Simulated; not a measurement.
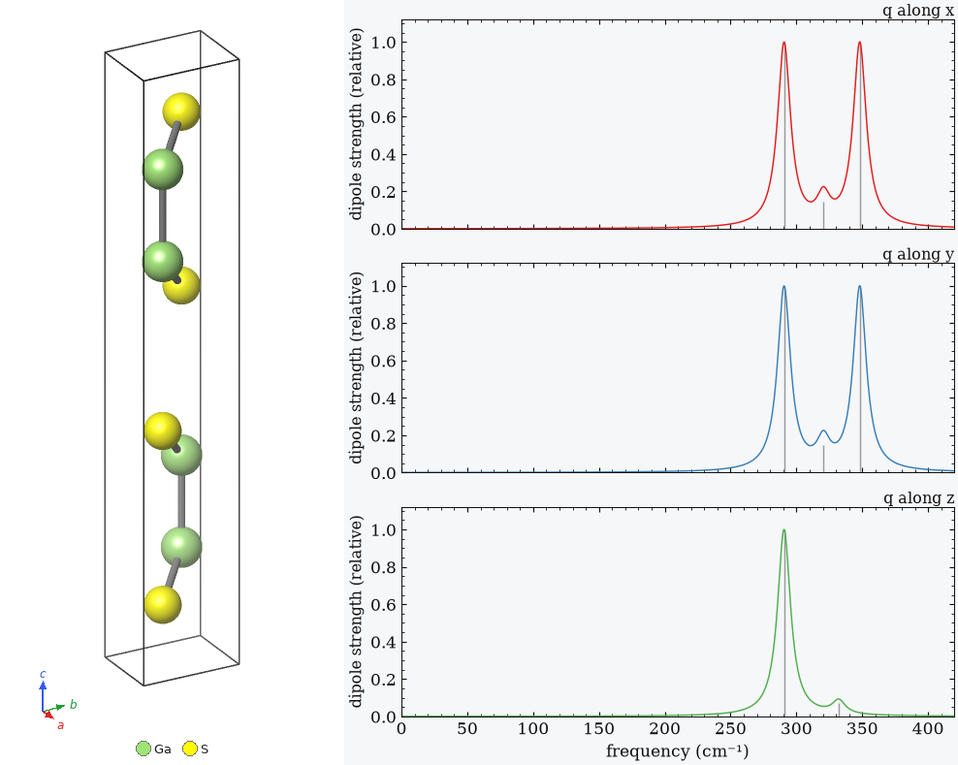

Plotted: polar optical modes, transverse and longitudinal, for each direction of approach to the zone centre for GaS, space group P6_3/mmc (No. 194). Lines are broadened by Lorentzians of 12 cm⁻¹ full width; each panel is scaled to its strongest line. The conventional cell is drawn beside the plot.

Structure:
```
Ga S
1.0
     3.56838    0.00000    0.00000
    -1.78419    3.09031    0.00000
     0.00000    0.00000   16.03299
Ga S
4 4
Direct
  0.33333 0.66667 0.17401
  0.66667 0.33333 0.67401
  0.33333 0.66667 0.32599
  0.66667 0.33333 0.82599
  0.33333 0.66667 0.60624
  0.66667 0.33333 0.10624
  0.33333 0.66667 0.89376
  0.66667 0.33333 0.39376
```

Method: optical phonons of an insulator on the approach to the zone centre along x, y and z with the field of polar modes, imaginary frequencies are negative; plane waves with PAW datasets. Level: PBEsol, no spin polarisation.

wave cutoff 420 eV; k mesh 12×12×2; occupations fixed; pressure 0 GPa.

Question: Where do the polar lines stronger than 2 % of the strongest lie for each direction?

Answer: Along x the polar lines lie at 290.6, 320.5, 348.1 cm⁻¹; along y the polar lines lie at 290.6, 320.5, 348.1 cm⁻¹; along z the polar lines lie at 290.6, 332.2 cm⁻¹.

Note: response not fully shown to be converged on the k mesh.

Cost: the PBEsol phonon run behind this needed 7.7 min on 2 threads of Arm Neoverse V1, with a peak memory of 3 GiB. Launch command: `dft run input.yaml --threads 2 --pin off --max-ram 7168MiB --backend cpu --events-out ev --progress --plain --runs-dir out`. The host was shared, so the time is rough. The program was a development build.
